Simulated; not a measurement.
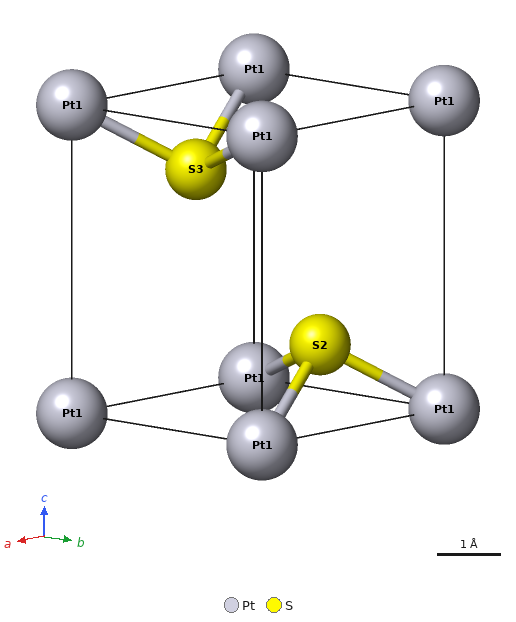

The structure (ball-and-stick view of the cell of the calculation, seen at an oblique angle; atoms are numbered from 1 in the order of the input).

**PtS$_{2}$: a failed or faulty run and its cure**

System: PtS$_{2}$ (P-3m1, 3 atoms in the cell).
Method of run 1: DFT, PBE, plane waves, PAW.

The structure derives from an entry of the Crystallography Open Database. Text and figures count atoms from 1; the logs count them from 0 in places.

Input, run 1:
```yaml
crystal:
  lattice:
    - [3.4523872732, 0.0, 0.0]
    - [-1.7261936366, 2.9898550823, 0.0]
    - [0.0, 0.0, 5.211983556]
  atoms:
    - { symbol: PTx, position: [0.0, 0.0, 0.0] }
    - { symbol: S, position: [0.3333333333, 0.6666666667, 0.213540579] }
    - { symbol: S, position: [0.6666666667, 0.3333333333, 0.786459421] }
basis:
  ecutwfc: 420
kpoints:
  mp_grid: { grid: [12, 12, 8] }
hamiltonian:
  xc: pbe
scf:
  occupations: { method: gaussian, width: 0.05 }
  max_iter: 50
output:
  forces: true
  eigenvalues: true
  stress: true
```

Command:
```bash
dft run input.yaml --threads 1 --pin off --max-ram 1331MiB --backend cpu --events-out ev --progress --plain --runs-dir out
```

Hardware: 1 CPU thread, shared host.

Output (run 1):
```
Error: YAML parse error: error: line 7 column 17: `PTx` is not an element symbol (H … Og, case-exact)
 --> <input>:7:17
  |
5 |     - [0.0, 0.0, 5.211983556]
6 |   atoms:
7 |     - { symbol: PTx, position: [0.0, 0.0, 0.0] }
  |                 ^ `PTx` is not an element symbol (H … Og, case-exact)
8 |     - { symbol: S, position: [0.3333333333, 0.6666666667, 0.213540579] }
9 |     - { symbol: S, position: [0.6666666667, 0.3333333333, 0.786459421] }
  |
```

> Diagnose this run and give a change of the input that cures it.

This input holds a deliberate fault: an unknown element (`crystal.atoms[0].symbol`). The program refused the input: “YAML parse error: error: line 7 column 17: `PTx` is not an element symbol (H … Og, case-exact) --> <input>:7:17 | 5 | - [0.0, 0.0, 5.211983556] 6 | atoms: 7 | - { symbol: PTx, position: [0.0, 0.0, 0.0] } | ^ `PTx` is not an element symbol (H … Og, case-exact) 8 | - { symbol: S, position: [0.3333333333, 0.6666666667, …”

A run of the same system that converges differs from this input as follows (lines with − go, lines with + come):
```diff
-    - { symbol: PTx, position: [0.0, 0.0, 0.0] }
+    - { symbol: Pt, position: [0.0, 0.0, 0.0] }
-  max_iter: 50
```

Output, shortened to warnings, some set-up lines, iterations and results (run 2):
```
Basis set: ecut = 420 eV, 1061 PW (Γ), exchange–correlation on 48×48×72 points (8 copies of the dense FFT grid, shifted against one another)
Symmetry: 12 space group operations
k-points: 131 of 1152
Initial density: superposition of atomic densities (neutral atoms: chi_scale 0, normalization atom), corrected by the library's trained network
[...]
SCF iter   1: F=—  HF=-14327.607210 eV  |F-HF|=—  |Δ(HF+E_count)|=         —  Δρ=3.48e-3  dr2=9.06e-3  ethr=1.77e-3  ⟨swp⟩=6.0  Hψ=13307  notcnv=0
SCF iter   2: F=—  HF=-14327.605642 eV  |F-HF|=—  |Δ(HF+E_count)|=   1.57e-3  Δρ=1.93e-3  dr2=3.29e-3  ethr=3.02e-5  ⟨swp⟩=2.1  Hψ=4231  notcnv=0
SCF iter   3: F=—  HF=-14327.605441 eV  |F-HF|=—  |Δ(HF+E_count)|=   2.01e-4  Δρ=4.75e-4  dr2=1.09e-4  ethr=1.10e-5  ⟨swp⟩=2.0  Hψ=4110  notcnv=0
SCF iter   4: F=—  HF=-14327.605452 eV  |F-HF|=—  |Δ(HF+E_count)|=   1.06e-5  Δρ=1.16e-4  dr2=2.07e-5  ethr=3.65e-7  ⟨swp⟩=2.0  Hψ=3856  notcnv=0
SCF iter   5: F=—  HF=-14327.605378 eV  |F-HF|=—  |Δ(HF+E_count)|=   7.33e-5  Δρ=6.05e-5  dr2=3.95e-6  ethr=6.91e-8  ⟨swp⟩=2.3  Hψ=3431  notcnv=0
SCF iter   6: F=—  HF=-14327.605379 eV  |F-HF|=—  |Δ(HF+E_count)|=   5.30e-7  Δρ=3.26e-5  dr2=1.17e-6  ethr=1.32e-8  ⟨swp⟩=2.0  Hψ=3664  notcnv=0
SCF iter   7: F=-14327.605379 eV  HF=-14327.605379 eV  |F-HF|=1.00e-8  |Δ(HF+E_count)|=   1.56e-7  Δρ=1.08e-5  dr2=6.91e-8  ethr=3.33e-10  ⟨swp⟩=3.8  Hψ=9972  notcnv=0
SCF 1 converged in 7 iterations: F = -14327.605379 eV  dr2 = 6.91e-8
SCF converged after 7 iterations
Free energy (F): -14327.605379 eV
Harris-Foulkes:  -14327.605379 eV  (|F-HF|=1.00e-8)
Internal energy: -14327.605379 eV  (E = F + TS)
E sigma→0 (E₀):  -14327.605379 eV
Fermi energy:    11.782620 eV
--- Per-component energies (eV) ---
  E_band       = -318.532571
  E_kinetic    = 862.367450
  E_local      = -3327.403694  (includes V_loc(G=0)·N_el)
  E_nonlocal   = 255.115869
  E_hartree    = 1336.790864
  E_xc         = -460.357801
  E_vxc        = -483.577269  (∫ρ·V_xc dr)
  E_paw        = -10654.594396  (= ΣΔE_a)
  E_vpaw       = -298.607297  (= ΣTr[D̂ρ^β])
  E_aug_tail   = 0.000197  (compensation charges beyond the density's cutoff)
  E_ewald      = -2339.523867
  E_smearing   = -0.000000  (= −TS)
  E_closure    = -0.000000  (closes the sum)
  Σ components = -14327.605379   (vs F -14327.605379, Δ=0.00e0)
--- Forces (eV/Å), atoms counted from 1 ---
  atom   1  Pt     0.00000000     0.00000000     0.00000000
  atom   2  S      0.00000000    -0.00000000     2.75567416
  atom   3  S     -0.00000000     0.00000000    -2.75567416
  max |Σ_I F_I| component: 8.88e-16 eV/Å
--- Stress (GPa, compression-positive) ---
       28.617548       0.000000       0.000000
        0.000000      28.617548      -0.000000
        0.000000       0.000000      20.064598
  P = ⅓ Tr σ = 25.7666 GPa (257.666 kbar)
```

The two runs side by side:

| quantity | run 1 | run 2 |
| --- | --- | --- |
| outcome | refused | converged |
| free energy per atom (eV) | – | −4775.8685 |
| gap on the mesh (eV) | – | 1.13 |
| pressure (GPa) | – | 25.77 |
| volume per atom (Å³) | – | 17.93 |
| largest force (eV/Å) | – | 2.756 |
| SCF iterations | – | 7 |
| irreducible k-points | – | 131 |
| plane waves at Γ | – | 1061 |

Notes on run 2: Spin–orbit coupling is left out, which matters for Pt. The cell is under a pressure of 26 GPa at this level, so it is not at its equilibrium volume.
